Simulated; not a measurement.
## Run report: AlRu, single-point calculation

- system: AlRu (2 atoms in the cell)
- method: DFT r2SCAN, scalar-relativistic, plane waves, PAW, no spin polarisation

The structure was made by swapping elements on the sites of another compound; it need not be a known phase. It belongs to a series of runs on one base structure; here: Mg -> Al, Rh -> Ru on all its sites.

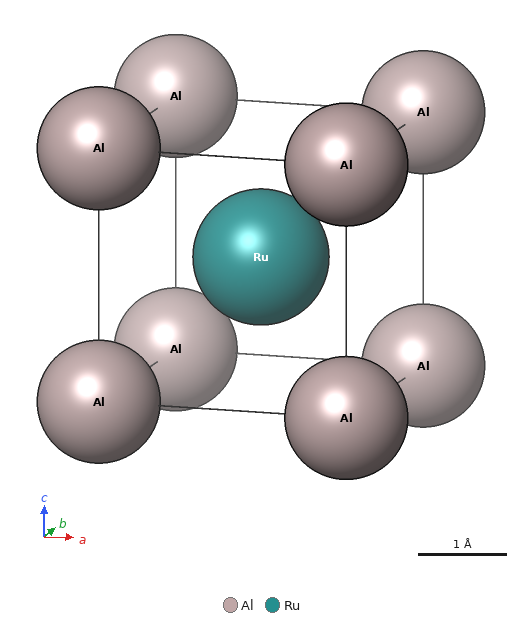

Fig. 1: The input geometry (spheres-only view of the cell of the calculation, seen slightly off an axis). An atom can appear more than once, as a periodic image.

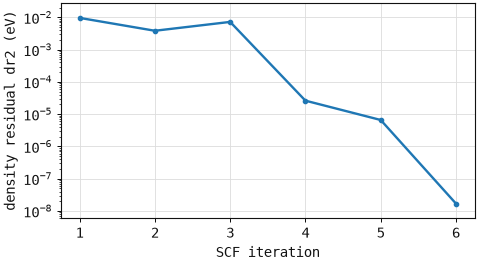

Fig. 2: Convergence of the self-consistent field: density residual dr2 against the SCF iteration. The residual falls almost steadily, with no more than small rises.

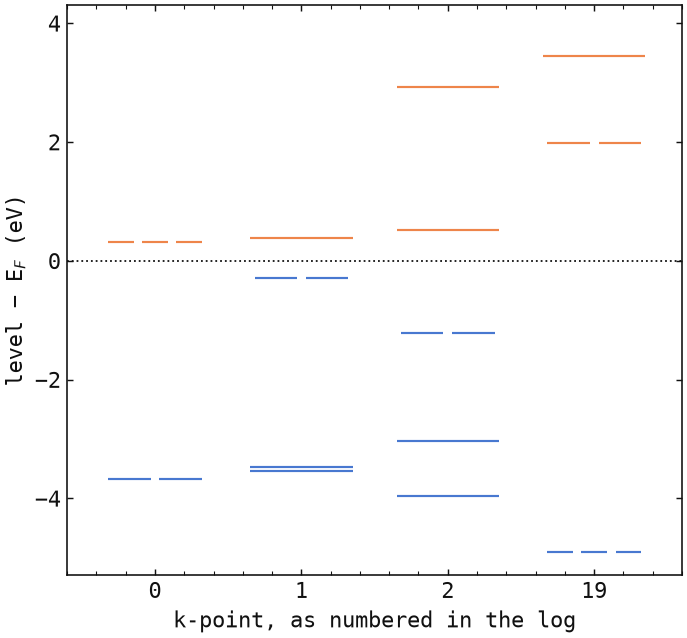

Fig. 3: Kohn–Sham levels near the Fermi level (dotted) at the few k-points that the log prints; levels within 0.02 eV of each other stand side by side. The system is metallic on the full mesh.

The input and output of the run follow.

## Input file
```yaml
crystal:
  lattice:
    - [2.9709909553, 0.0, 0.0]
    - [0.0, 2.9709909553, 0.0]
    - [0.0, 0.0, 2.9709909553]
  atoms:
    - { symbol: Al, position: [0.0, 0.0, 0.0] }
    - { symbol: Ru, position: [0.5, 0.5, 0.5] }
basis:
  ecutwfc: 500
kpoints:
  mp_grid: { grid: [6, 6, 6] }
hamiltonian:
  xc: r2scan
scf:
  occupations: { method: gaussian, width: 0.1 }
output:
  forces: true
  stress: true
  eigenvalues: true
```

Launched with:
```bash
dft run input.yaml --threads 1 --pin off --max-ram 2560MiB --backend cpu --events-out ev --progress --plain --runs-dir out
```

## Output
```
Engine: dft, x86_64-unknown-linux-gnu
Pseudopotentials: kind: paw
Pseudopotential: Al, paw, valence charge 3, recommended cutoff 500 eV (meta_gga), Al.paw
Pseudopotential: Ru, paw, valence charge 16, recommended cutoff 500 eV (meta_gga), Ru.paw
Functional definition: r2SCAN
  parameter k0 = 0.174
  parameter k1 = 0.065
  parameter a1 = 4.9479
  exchange = r2scan_x(k0 = k0, k1 = k1, a1 = a1)
  correlation = r2scan_c
Crystal: 2 atoms, lattice volume = 26.224 Å³
Basis set: ecut = 500 eV, 691 PW (Γ), exchange–correlation on 96×96×96 points (64 copies of the dense FFT grid, shifted against one another)
Bands: 14, of which v1, the nominal top of the filled ones, is band 10 counted from 1 (9 counted from 0)
Symmetry: 48 space group operations
Space group: Pm-3m (ITA 221), of the structure as read, at distance tolerance 3.0e-5 Å
k-points: 20 of 216
Non-local potential: Al, projectors of the file, l = 0: 2, l = 1: 2, l = 2: 1
Non-local potential: Ru, projectors of the file, l = 0: 3, l = 1: 2, l = 2: 2, l = 3: 1
PAW form: soft (Blöchl's): semilocal exchange-correlation on the pseudo side does not see the compensation charge
PAW frozen core: Al, regenerated for the run's functional (the file was generated under x = pbe(κ = 0.804, μ = 0.2195149727645171), c = pbe(β = 0.06672455060314922))
PAW frozen core: Ru, regenerated for the run's functional (the file was generated under x = pbe(κ = 0.804, μ = 0.2195149727645171), c = pbe(β = 0.06672455060314922))
PAW one-centre angular grid: Al, 302 points (default); XC on 160 Gauss nodes
PAW one-centre angular grid: Ru, 590 points (default); XC on 160 Gauss nodes
Initial density: superposition of atomic densities (neutral atoms: chi_scale 0, normalization atom), corrected by the library's trained network
Initial wavefunctions: pseudopotential atomic-orbital guess
Functional: x = r2scan, c = r2scan; τ floored in thin density (d = 2e-4 eV/Å³)
SCF iter   1: F=—  HF=-6432.513389 eV  |F-HF|=—  |Δ(HF+E_count)|=         —  Δρ=9.22e-3  dr2=9.64e-3  dr2_τ=1.98e-2  ethr=1.77e-3  ⟨swp⟩=5.0  Hψ=1521  notcnv=0
preconditioner: auto → none  [metal: Δε(μ)=0.082 eV  Ē_g=9.681 eV  σ=0.100 eV  W_gap=0.41  n_scr=6 (ndim 8)  ℏωp=24.0 eV  f_vac=0.000  D(μ)=2.73/eV (n_scr^D=32)  sad-step TF]
SCF iter   2: F=—  HF=-6432.532137 eV  |F-HF|=—  |Δ(HF+E_count)|=   1.87e-2  Δρ=4.81e-3  dr2=3.85e-3  dr2_τ=9.53e-5  ethr=5.07e-5  ⟨swp⟩=2.0  Hψ=702  notcnv=0  defer=6
SCF iter   3: F=—  HF=-6432.532878 eV  |F-HF|=—  |Δ(HF+E_count)|=   7.41e-4  Δρ=4.57e-3  dr2=7.24e-3  dr2_τ=5.61e-4  ethr=2.02e-5  ⟨swp⟩=2.0  Hψ=393  notcnv=0  defer=6
SCF iter   4: F=—  HF=-6432.531280 eV  |F-HF|=—  |Δ(HF+E_count)|=   1.60e-3  Δρ=4.79e-4  dr2=2.62e-5  dr2_τ=9.05e-6  ethr=2.02e-5  ⟨swp⟩=2.4  Hψ=398  notcnv=0  defer=6
SCF iter   5: F=—  HF=-6432.531283 eV  |F-HF|=—  |Δ(HF+E_count)|=   3.86e-6  Δρ=1.67e-4  dr2=6.60e-6  dr2_τ=2.71e-7  ethr=1.38e-7  ⟨swp⟩=2.4  Hψ=444  notcnv=0  defer=6
SCF iter   6: F=-6432.531284 eV  HF=-6432.531284 eV  |F-HF|=1.47e-8  |Δ(HF+E_count)|=   3.60e-7  Δρ=1.49e-5  dr2=1.69e-8  dr2_τ=1.45e-8  ethr=5.26e-10  ⟨swp⟩=4.7  Hψ=1293  notcnv=0
SCF 1 converged in 6 iterations: F = -6432.531284 eV  dr2 = 1.69e-8
  greatest PAW one-centre occupation: 0.998 electrons in one spin orbital (limit 2), on the Ru atom at site 1 (counted from 0), in its partial waves of l = 1
SCF converged after 6 iterations
Free energy (F): -6432.531284 eV
Harris-Foulkes:  -6432.531284 eV  (|F-HF|=1.47e-8)
Internal energy: -6432.517541 eV  (E = F + TS)
E sigma→0 (E₀):  -6432.524413 eV
Entropy (-TS):   -0.013742 eV (-6.871 meV/atom)
Fermi energy:    16.237274 eV
--- Per-component energies (eV) ---
  E_band       = -129.501729
  E_kinetic    = 544.166896
  E_local      = -1777.374524  (includes V_loc(G=0)·N_el)
  E_nonlocal   = 353.931249
  E_hartree    = 632.338979
  E_xc         = -223.289957
  E_vxc        = -302.012861  (∫ρ·V_xc dr)
  E_paw        = -3953.257828  (= ΣΔE_a)
  E_vpaw       = -233.553191  (= ΣTr[D̂ρ^β])
  E_aug_tail   = 0.000092  (compensation charges beyond the density's cutoff)
  E_vtau       = 20.664617  (kinetic-family band-sum trace: ∫τ·v_τ [+ j·A + Jᵃ·Aᵃ] dr)
  E_ewald      = -2008.661385
  E_core_change = -0.371064  (= ΣΔE_core)
  E_smearing   = -0.013742  (= −TS)
  E_closure    = -0.000000  (closes the sum)
  Σ components = -6432.531284   (vs F -6432.531284, Δ=0.00e0)
--- Forces (eV/Å), atoms counted from 1 ---
  atom   1  Al    -0.00000000    -0.00000000     0.00000000
  atom   2  Ru     0.00000000    -0.00000000     0.00000000
  max |Σ_I F_I| component: 5.11e-29 eV/Å
--- Stress (GPa, compression-positive) ---
        2.521297       0.000000      -0.000000
       -0.000000       2.521297       0.000000
        0.000000       0.000000       2.521297
  P = ⅓ Tr σ = 2.5213 GPa (25.213 kbar)
--- Band table (eV; the first three rows and the last of 20) ---
  k-point 0: bands = ["-57.5577", "-26.7198", "-26.7198", "-26.7198", "6.0937", "12.5622", "12.5622", "16.5496", "16.5496", "16.5496", "22.9954", "22.9954", "22.9954", "27.9421"]
  k-point 1: bands = ["-57.5529", "-26.7825", "-26.7144", "-26.7144", "6.6566", "12.6999", "12.7617", "15.9444", "15.9444", "16.6156", "21.0065", "24.0262", "24.0262", "26.7987"]
  k-point 2: bands = ["-57.5431", "-26.9065", "-26.7037", "-26.7037", "8.2044", "12.2694", "13.2077", "15.0184", "15.0184", "16.7514", "19.1584", "24.9164", "26.2190", "26.2190"]
  k-point 19: bands = ["-57.5007", "-26.9074", "-26.9074", "-26.9074", "11.3408", "11.3408", "11.3408", "18.2247", "18.2247", "19.6911", "20.7556", "20.7556", "20.7556", "25.5316"]
```

## Key numbers

```tsv
quantity	value
outcome	converged
space group (tolerance 0.01 Å)	Pm-3m (221)
electrons treated	19
free energy	−6432.5313 eV
Fermi energy	16.237 eV
gap on the k-point mesh	none (metallic)
pressure	2.52 GPa
largest force (length of the vector)	under 0.001 eV/Å
hardware	1 thread of Intel Xeon @ 2.70GHz, 189 GiB of memory available, shared host
wall time	1.4 s
peak memory	0.35 GiB
```
